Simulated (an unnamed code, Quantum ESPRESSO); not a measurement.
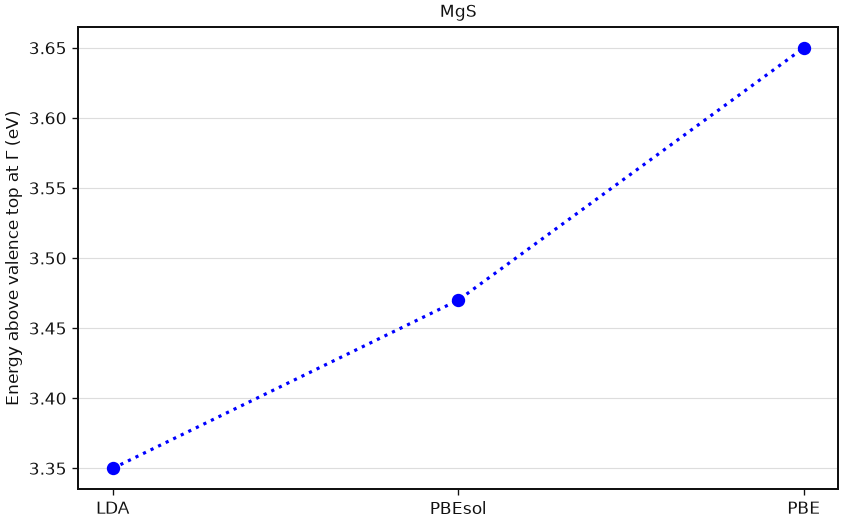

Lowest conduction level at Γ, counted from the valence-band top at Γ, by several methods on one cell of wurtzite MgS, space group P6_3mc (No. 186), 4 atoms in the cell; a = 3.980 Å, c = 6.345 Å (hexagonal axes). All runs are without spin-orbit coupling and carry no moments. The cell is at 4 GPa in PBE.

| method | program | Γ (eV) |
| --- | --- | --- |
| LDA | Quantum ESPRESSO | 3.35 |
| PBEsol | unnamed code | 3.47 |
| PBE | unnamed code | 3.65 |

One method is left out: r2SCAN. Predict its row. It was run as: r2SCAN, SG15 PBE 1.2, 7×7×3 k mesh, 952 eV cutoff, Fermi-Dirac smearing of 0.05 eV (Quantum ESPRESSO).

A meta-GGA of this kind opens the gap over the LDA and GGA values shown, the highest of which is 3.65 eV (PBE) at Γ. r2SCAN gives 4.25 eV at Γ, which is +0.60 eV from PBE at Γ.

How do the methods rank at Γ?

From low to high: LDA 3.35, PBEsol 3.47, PBE 3.65, r2SCAN 4.25 eV.

Settings. LDA: GBRV 1.5 LDA, 8×8×4 k mesh, 612 eV cutoff, Fermi-Dirac smearing of 0.05 eV (Quantum ESPRESSO 7.5). PBEsol: unnamed-code PAW, 8×8×4 k mesh, 420 eV cutoff, Fermi-Dirac smearing of 0.05 eV (unnamed code). PBE: unnamed-code PAW, 8×8×4 k mesh, 420 eV cutoff, Fermi-Dirac smearing of 0.05 eV (unnamed code).

The runs come from different programs and meshes, which adds differences of its own. LDA, GGA and most meta-GGA functionals understate gaps. The usual form of MgS is rocksalt. PBEsol: the PAW data sets were made with another functional. r2SCAN: the potentials were made for another functional.

Wall-clock times with 4 atoms in the input: PBE single point in the unnamed code, 2.4 s on 2 threads; PBEsol single point in the unnamed code, 2.6 s on one thread. They ran on various Arm Neoverse and Intel Xeon processors. Each time covers all that its run computed. The hosts were shared with other jobs. The unnamed code was a development build.
